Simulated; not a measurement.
**TiAl: 6 runs along one coordinate**

System: TiAl (2 atoms in the cell).
Method: Kohn-Sham DFT of a periodic cell, LDA, built-in PAW, no spin polarisation.

The 6 runs differ only in the geometry, by an even scaling of the cell at fixed fractional positions. The structure derives from an entry of the Crystallography Open Database.

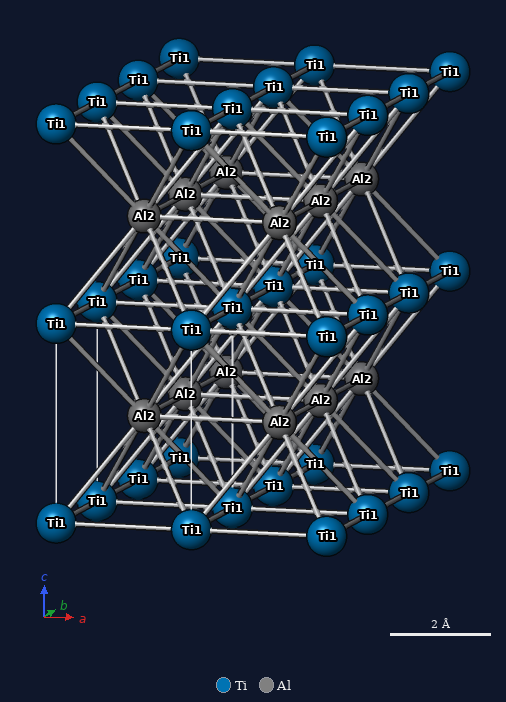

Figure 1. The structure of run 4 (ball-and-stick view of the cell of the calculation, repeated 2 × 3 × 2, seen slightly off an axis; atoms are numbered from 1 in the order of the input).

## Input of run 4
```yaml
crystal:
  lattice:
    - [2.8373, 0.0, 0.0]
    - [0.0, 2.8373, 0.0]
    - [0.0, 0.0, 4.0591]
  atoms:
    - { symbol: Ti, position: [0.0, 0.0, 0.0] }
    - { symbol: Al, position: [0.5, 0.5, 0.5] }
hamiltonian:
  xc: lda
  pseudopotentials: { kind: paw }
kpoints:
  mp_grid: { grid: [9, 9, 7] }
scf:
  occupations: { method: fermi_dirac, width: 0.05 }
output:
  forces: true
  stress: true
  eigenvalues: true
```

Command:
```bash
dft run input.yaml --threads 2 --pin off --max-ram 5632MiB --backend cpu --events-out ev --progress --plain --runs-dir out
```

Run 2 differs from it as follows:
```diff
-    - [2.8373, 0.0, 0.0]
-    - [0.0, 2.8373, 0.0]
-    - [0.0, 0.0, 4.0591]
+    - [2.7989534074, 0.0, 0.0]
+    - [0.0, 2.7989534074, 0.0]
+    - [0.0, 0.0, 4.0042405724]
```

## Results, with one run withheld

```csv
run,volume per atom (Å³),"free energy per atom, from the lowest run given (meV)",pressure (GPa)
1,15.358,0.00,−0.37
2,15.685,?,?
3,16.012,11.75,−5.21
4,16.338,24.52,−7.28
5,16.665,41.29,−9.14
6,16.992,61.66,−10.81
```

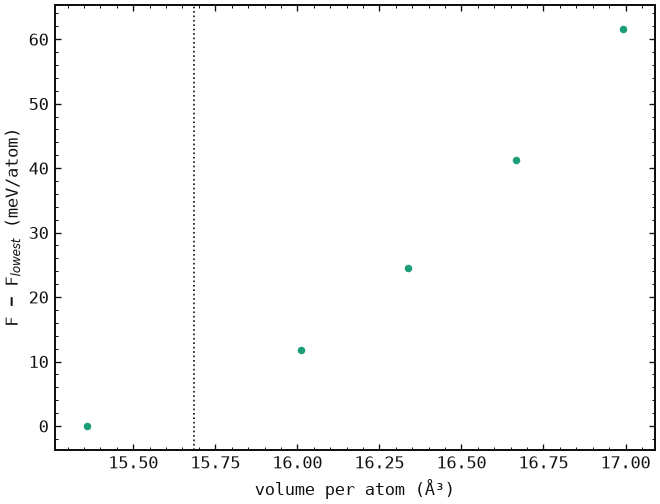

Figure 2. Free energy per atom of the runs given; the dotted line marks run 2.

Fit the runs given and predict run 2.

A cubic polynomial in V^(−2/3) (the Birch–Murnaghan form), fitted to the 5 runs given, misses them by at most 0.01 meV per atom. With x = V^(−2/3) − 0.15583 Å⁻², it reads F = 20.928 − 6628.1 x + 5.2224e+05 x² + 2.1018e+05 x³ (meV per atom). At run 2 it gives 3.40 meV per atom, and the run itself gives 3.41. The slope of the fit gives a pressure −dF/dV of −2.92 GPa there, and the run prints −2.92 GPa. The fit has no minimum inside this range.

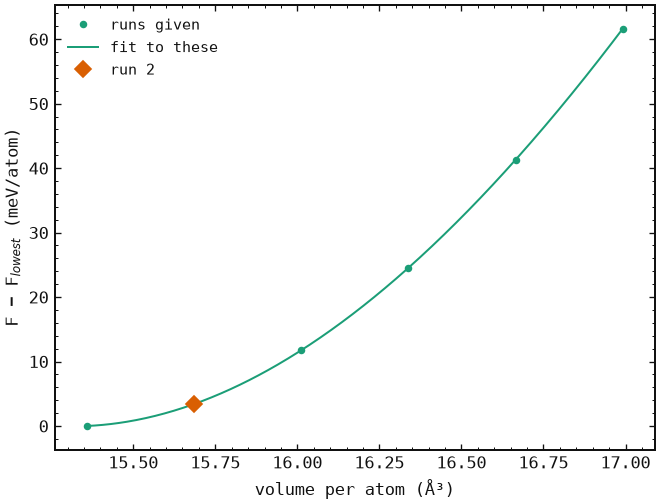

Figure 3. The fit and the withheld run.

## Output, shortened to warnings, some set-up lines, iterations and results (run 2)
```
Basis set: ecut = 420 eV, 617 PW (Γ)
Symmetry: 16 space group operations
k-points: 60 of 567
Initial density: superposition of atomic densities (neutral atoms: chi_scale 0, normalization atom), corrected by the library's trained network
[...]
SCF iter   1: F=—  HF=-2964.022650 eV  |F-HF|=—  |Δ(HF+E_count)|=         —  Δρ=5.96e-3  dr2=1.51e-2  ethr=1.77e-3  ⟨swp⟩=5.0  Hψ=3675  notcnv=0
SCF iter   2: F=—  HF=-2964.021264 eV  |F-HF|=—  |Δ(HF+E_count)|=   1.39e-3  Δρ=4.03e-3  dr2=9.24e-3  ethr=1.01e-4  ⟨swp⟩=1.9  Hψ=1298  notcnv=0
SCF iter   3: F=—  HF=-2964.019531 eV  |F-HF|=—  |Δ(HF+E_count)|=   1.73e-3  Δρ=4.64e-4  dr2=3.15e-5  ethr=6.16e-5  ⟨swp⟩=1.9  Hψ=841  notcnv=0
SCF iter   4: F=—  HF=-2964.019541 eV  |F-HF|=—  |Δ(HF+E_count)|=   9.98e-6  Δρ=9.87e-5  dr2=2.95e-6  ethr=2.10e-7  ⟨swp⟩=2.5  Hψ=1135  notcnv=0
SCF iter   5: F=-2964.019541 eV  HF=-2964.019541 eV  |F-HF|=2.55e-8  |Δ(HF+E_count)|=   1.22e-7  Δρ=1.87e-5  dr2=6.48e-8  ethr=1.97e-8  ⟨swp⟩=2.1  Hψ=855  notcnv=0
SCF iter   6: F=-2964.019541 eV  HF=-2964.019541 eV  |F-HF|=9.50e-10  |Δ(HF+E_count)|=   3.04e-9  Δρ=2.16e-6  dr2=1.55e-9  ethr=4.32e-10  ⟨swp⟩=1.8  Hψ=2278  notcnv=0
SCF 1 converged in 6 iterations: F = -2964.019541 eV  dr2 = 1.55e-9
SCF converged after 6 iterations
Free energy (F): -2964.019541 eV
Harris-Foulkes:  -2964.019541 eV  (|F-HF|=9.50e-10)
Internal energy: -2964.002478 eV  (E = F + TS)
E sigma→0 (E₀):  -2964.011009 eV
Entropy (-TS):   -0.017063 eV (-8.532 meV/atom)
Fermi energy:    11.142565 eV
--- Per-component energies (eV) ---
  E_band       = -159.039231
  E_kinetic    = 297.623903
  E_local      = -1063.201226  (includes V_loc(G=0)·N_el)
  E_nonlocal   = 23.860935
  E_hartree    = 455.656204
  E_xc         = -136.881516
  E_vxc        = -152.067550  (∫ρ·V_xc dr)
  E_paw        = -1443.016724  (= ΣΔE_a)
  E_vpaw       = -176.567057  (= ΣTr[D̂ρ^β])
  E_aug_tail   = 0.000103  (compensation charges beyond the density's cutoff)
  E_ewald      = -1098.425823
  E_core_change = 0.381667  (= ΣΔE_core)
  E_smearing   = -0.017063  (= −TS)
  E_closure    = -0.000000  (closes the sum)
  Σ components = -2964.019541   (vs F -2964.019541, Δ=0.00e0)
--- Forces (eV/Å), atoms counted from 1 ---
  atom   1  Ti    -0.00000000     0.00000000     0.00000000
  atom   2  Al     0.00000000     0.00000000     0.00000000
  max |Σ_I F_I| component: 2.71e-31 eV/Å
--- Stress (GPa, compression-positive) ---
       -3.234574       0.000000       0.000000
        0.000000      -3.234574       0.000000
        0.000000       0.000000      -2.291810
  P = ⅓ Tr σ = -2.9203 GPa (-29.203 kbar)
```

Time and hardware: 6 timed runs behind this (LDA single point; inputs of 2 atoms) took 0.79 to 0.81 s of wall time each (median 0.8 s), on 2 threads of Arm Neoverse V1. The hosts were shared, and the program was a development build.
